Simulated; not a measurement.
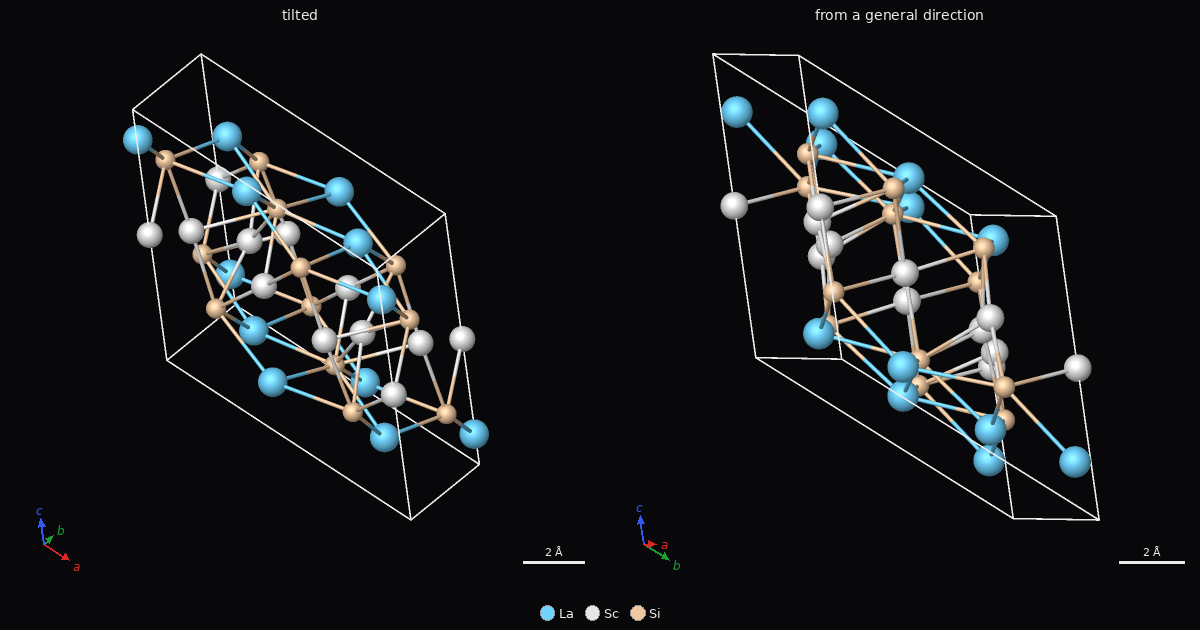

Crystal structure, ball-and-stick style, seen slightly off an axis and from a general direction. Thin lines show the supercell, with boundary atoms drawn in all their periodic places. The host is LaScSi, in a cell of 30 sites, and the cell is neutral.

What defect is present?

A scandium vacancy. Around the empty site lie four Sc and four Si at about 2.6 to 3.1 Å.

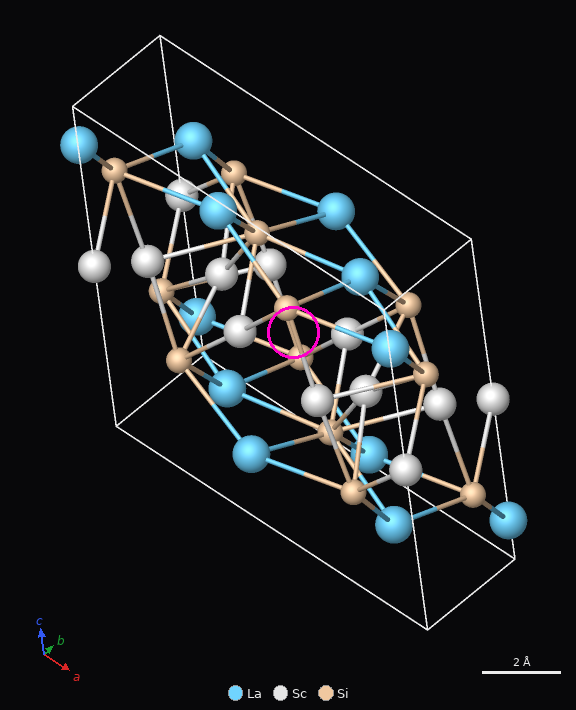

The same cell with a ring at the defect's site.

The atoms were relaxed in the host's cell with DFT PBE, scalar-relativistic, plane waves, PAW.

Timing: the PBE relaxation behind this (29 atoms in its input) needed 90 s (wall time) on 8 threads of Arm Neoverse V1, with a peak memory of 5.9 GiB. The machine was shared with other jobs. The program was a development build.
